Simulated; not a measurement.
The cell of MgZnO2 (R-3m). The cell is taken from coordinates from a relaxation with the program, DFT, LDA, plane waves, PAW.

```
CELL_PARAMETERS angstrom
2.96842 0.00000 0.00000
-1.48421 2.57073 0.00000
0.00000 0.00000 14.42021
ATOMIC_POSITIONS crystal
Mg 0.00000 0.00000 0.00000
Zn 0.66667 0.33333 0.83333
O 0.33333 0.66667 0.91871
O 0.00000 0.00000 0.74795
Mg 0.66667 0.33333 0.33333
Zn 0.33333 0.66667 0.16667
O 0.00000 0.00000 0.25205
O 0.66667 0.33333 0.08129
Mg 0.33333 0.66667 0.66667
Zn 0.00000 0.00000 0.50000
O 0.66667 0.33333 0.58538
O 0.33333 0.66667 0.41462
```

At each point the valence sum V of a Zn2+ ion is computed from the anions within 5 Å (s = exp((R0 − d)/b), R0 fitted to published crystal structures with b = 0.37 Å; R0: Zn2+–O 1.689 Å). Points too close to the other cations are excluded (2.1 Å from Mg). The other Zn2+ ions are ignored. This is an empirical screen for pathways, not an energy calculation.

Along which directions could Zn2+ move by this screen (counting the regions that come within 0.6 Å of a Zn site)?

Answer. From a mismatch of about 1.20 v.u. the regions form a two-dimensional network in layers parallel to (001). No third dimension opens below 1.4 v.u. These are grid estimates, good to about 0.1 v.u.

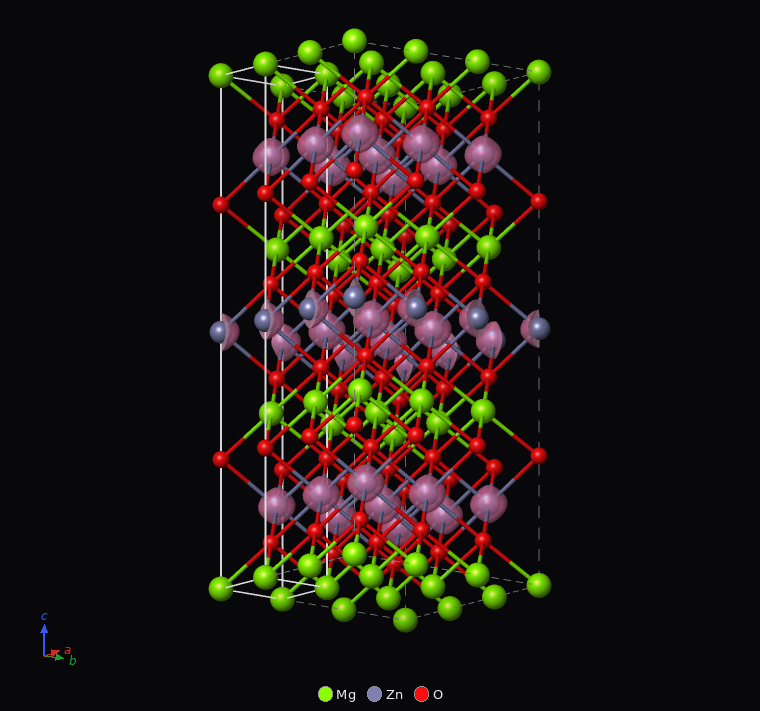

Bond-valence mismatch map for Zn2+ in MgZnO2 in space group R-3m: the pink surface encloses the points where |V − 2| < 0.4 v.u. (3×3×1 cells, view from a free direction). Pale faces close the region where the drawn box cuts it.

What is the valence sum at the Zn sites themselves?

Answer. 1.97 v.u., against the formal 2.

The LDA relaxation behind this (4 atoms in its input) took 4.8 s of wall time on 2 threads of AMD EPYC 9R45 (Zen 5), with a peak memory of 0.42 GiB. Command: `dft run input.yaml --threads 2 --pin off --max-ram 2211MiB --backend cpu --events-out ev --progress --plain --runs-dir out`. The host was shared, so the time is rough. The program was a development build.
